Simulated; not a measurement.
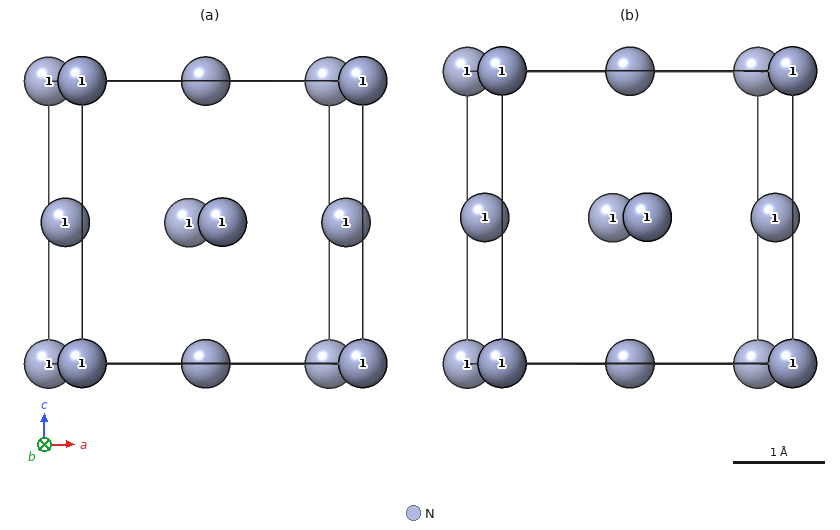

Left: a symmetric starting cell of N. Right: the same structure after one change, at the same scale. The picture is a ball-and-stick view of the conventional cell (4 times the calculation's cell), seen from a free direction. Lengths and directions refer to the drawn axes.

Level of theory: DFT PBE, scalar-relativistic, plane waves, PAW. (plane-wave cutoff 420 eV; k-point mesh 22 × 22 × 22; occupations gaussian; smearing width 0.1 eV; no spin polarisation)

**What distinguishes the right structure from the left one?**

All lengths are scaled by +3.5 % (volume +10.8 %), the atoms keeping their fractional coordinates. No relaxation follows. The starting cell wasn't computed here and needn't be at equilibrium, so the pressure needn't be due to the change alone.

**How do the computed properties respond?**

The pressure is −13.3 GPa (not all of it need come from the change, since the unchanged cell can be under pressure at this level too). All forces vanish by symmetry. The space group stays Fm-3m (No. 225).

The PBE single point behind this needed 5.3 s of wall time on one thread (processor not recorded). The command was `dft run input.yaml --threads 1 --pin off --max-ram 1331MiB --backend cpu --events-out ev --progress --plain --runs-dir out`. The program was a development build.
